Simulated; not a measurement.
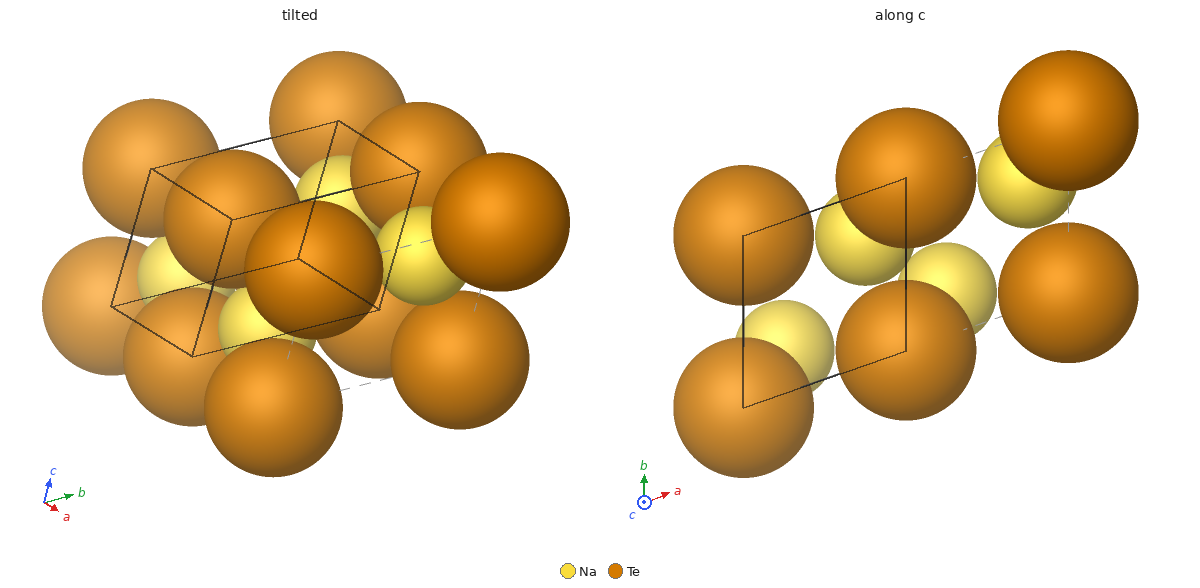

Crystal structure, space-filling style, seen slightly off an axis and along the c axis. The structure is repeated 2×1×1 times; solid lines mark one simulation cell.

The run was set up as follows:
```yaml
crystal:
  lattice:
    - [0.0, 3.657, 3.657]
    - [3.657, 0.0, 3.657]
    - [3.657, 3.657, 0.0]
  atoms:
    - { symbol: Na, position: [0.25, 0.25, 0.2089827728] }
    - { symbol: Na, position: [0.75, 0.75, 0.75] }
    - { symbol: Te, position: [0.0, 0.0, 0.0] }
basis:
  ecutwfc: 420
kpoints:
  mp_grid: { grid: [6, 6, 6] }
hamiltonian:
  xc: pbe
scf:
  occupations: { method: gaussian, width: 0.05 }
output:
  forces: true
  stress: true
  eigenvalues: true
```
Run as:
```sh
dft run input.yaml --threads 1 --pin off --max-ram 1228MiB --backend cpu --events-out ev --progress --plain --runs-dir out
```

All computed values are from the program, DFT PBE, scalar-relativistic, plane waves, PAW. Settings: a plane-wave cutoff of 420 eV, 6×6×6 k-mesh, Gaussian smearing of 0.05 eV, no spin polarisation.

### What is the electronic character?

A semiconductor at this level, with a gap of 1.98 eV on the k-mesh (the true edges may lie between mesh points, so the gap can be somewhat smaller).

### Give the pressure and its sign.

The computed pressure is 0.3 GPa (compressed: it would expand).

The initial geometry was a structure as deposited in the Crystallography Open Database. The cell was then strained or its atoms displaced on purpose. It went into a calculation with the program.

The PBE single point behind this (3 atoms in its input) took 13 s on one thread (processor not recorded). The program was a development build.
